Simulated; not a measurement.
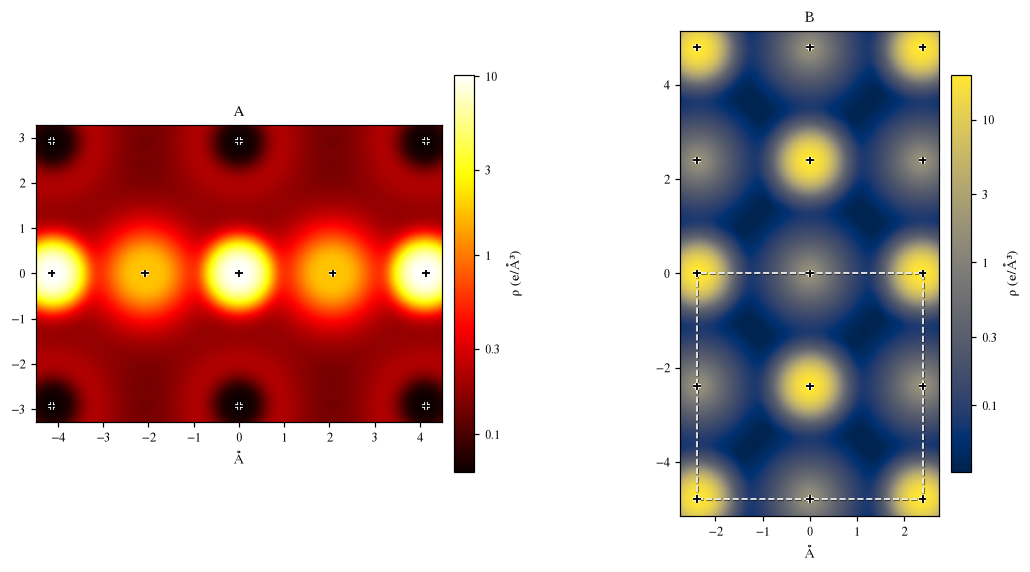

The valence pseudo-density of 2 systems, each on a plane through atoms (crosses mark nuclei in the plane).

All numbers below come from an electronic-structure code, DFT PBEsol, scalar-relativistic, plane waves, PAW.

System 1: Ti$_{3}$AlC, the (101̄) plane of the conventional cell. Space group Pm-3m; a cell that goes back to a database of computed crystals (as listed there, or changed since), not necessarily the ambient phase; computed without spin polarisation.

System 2: NaH, the (001) plane of the conventional cell. Space group Fm-3m.

Match each panel to its system.

Answer. Panel A is system 1, Ti$_{3}$AlC: the plane holds Ti, Al and C. Ti–C (2.07 Å): ρ is about 0.58 e/Å³ halfway. Panel B is system 2, NaH: the plane holds Na and H. Na–H (2.40 Å): ρ is about 0.08 e/Å³ halfway.

Timing: of two timed runs behind this (PBEsol cell relaxation; inputs of 2 to 5 atoms), the shorter needed 4.8 s of wall time and the longer 8.4 s, on 1 to 2 threads of Arm Neoverse N1 or Arm Neoverse V2. The hosts were shared, so the times are rough. The program was a development build.
